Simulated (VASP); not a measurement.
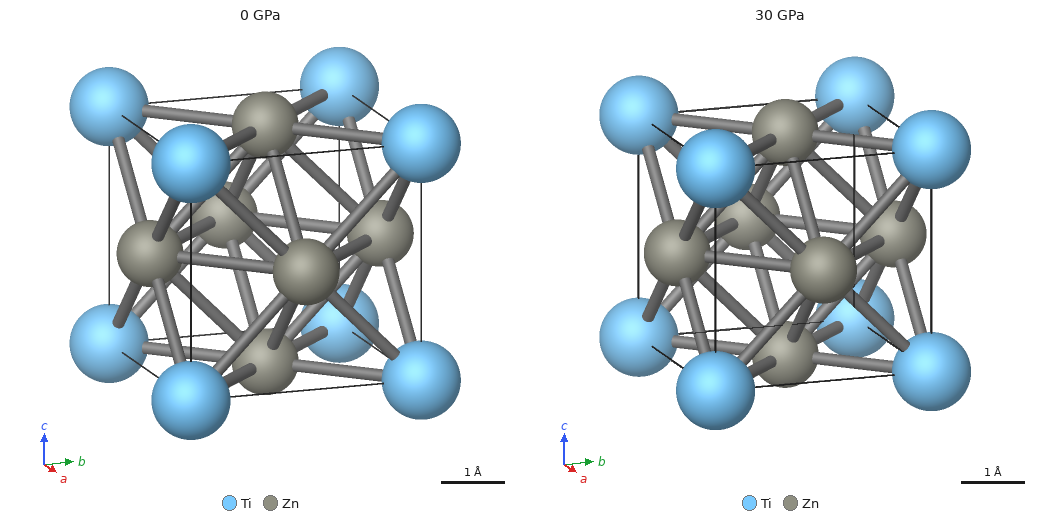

TiZn₃, Cu₃Au (L1₂) type, space group Pm-3m (No. 221), relaxed (cell and atoms) under a series of hydrostatic pressures; the conventional cell is drawn at the lowest and the highest, to one scale (sticks follow a distance rule). The start was a structure listed in the Materials Project. It needn't be the stable form of this composition.

Alike in all runs: VASP 6.6.1; functional PBE; VASP's PAW PBE potentials, release 64 (Zn, Ti_sv); cutoff 600 eV; k mesh 5 × 5 × 5 on the run's cell of 4 atoms; occupations fermi-dirac, width 0.05 eV; no spin polarisation; no spin-orbit coupling.

| pressure (GPa) | volume (Å³/atom) | a (Å) |
| --- | --- | --- |
| 0.0 | 15.126 | 3.926 |
| 2.0 | 14.837 | 3.901 |
| 5.0 | ? | ? |
| 10.0 | 13.922 | 3.819 |
| 20.0 | 13.096 | 3.742 |
| 30.0 | 12.467 | 3.681 |

Fit a third-order Birch-Murnaghan equation to the rows given and use it to fill in the volume that is left out.

The fit gives V0 = 15.13 Å³/atom, B0 = 99.3 GPa and B0′ = 4.6, which puts the volume at 5.0 GPa at 14.46 Å³/atom. The run gave volume 14.456 Å³/atom; a 3.867 Å.

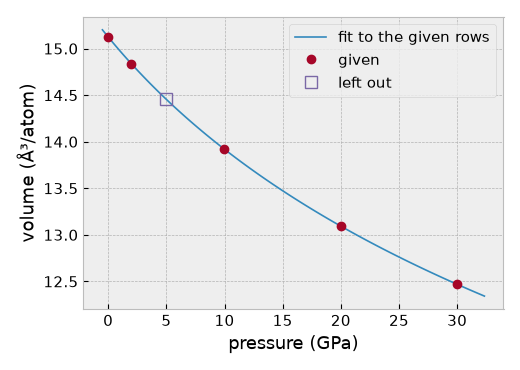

Volume against pressure, with the fit. The structure was kept in its own symmetry, so a change to another phase within this range wouldn't be seen.

Time and hardware: 6 timed runs behind this (PBE cell relaxation; inputs of 4 atoms) took 29 to 69 s of wall time each (median 31 s), on one MPI rank of Intel Xeon Platinum 8488C (Sapphire Rapids). Launch command: `mpirun -np 1 vasp_std > vasp.out`. The hosts were shared with other jobs, which can slow a run.
